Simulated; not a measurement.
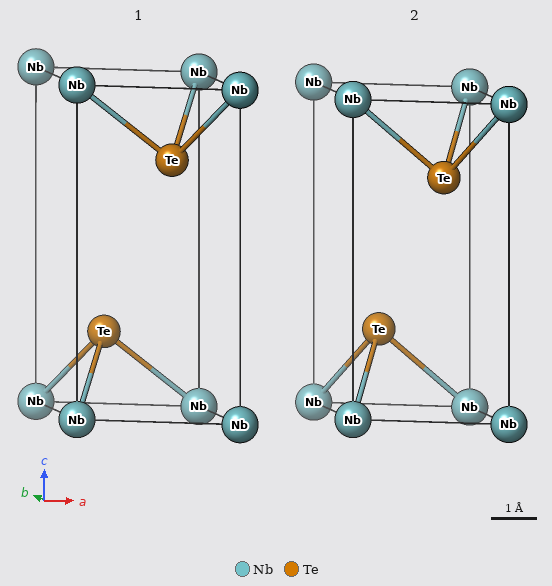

Two geometries of a crystal of NbTe2 (set up in P-3m1): one is the relaxed structure, the other was perturbed away from it. A ball-and-stick model of the cell of the calculation, seen slightly off an axis.

These are results of an electronic-structure code, DFT PBE, scalar-relativistic, plane waves, PAW, not measurements. Set-up: plane-wave cutoff 420 eV; k-point mesh 15 × 15 × 6; occupations gaussian; smearing width 0.1 eV; no spin polarisation.

**Which is the distorted one, and what does the distortion cost?**

Structure 1 is the perturbed one. Equal strain along all axes, +4.5 %, is applied. The cell is then held and the atoms relaxed. The volume changes by +14.1 %, with a = b 3.684 → 3.850 Å (+4.5 %), c 7.310 → 7.639 Å (+4.5 %). The largest moves relative to the cell, 0.15 Å, are those of Te atoms. Nb stays in place. Among the bonded contacts that change: Nb–Te 2.814 → 2.844 Å. The space group stays P-3m1 (No. 164). It costs 38.6 meV per atom. The pressure goes from 0.0 to −2.6 GPa. The principal stresses (compression positive) are −0.3 GPa along c and −3.8 GPa across it.

Wall time of the runs with 3 atoms in the input, where recorded: PBE single point, 22 s; PBE relaxation, 28 s. They ran on one thread (processor not recorded). Each time covers all that its run computed. The program was a development build.
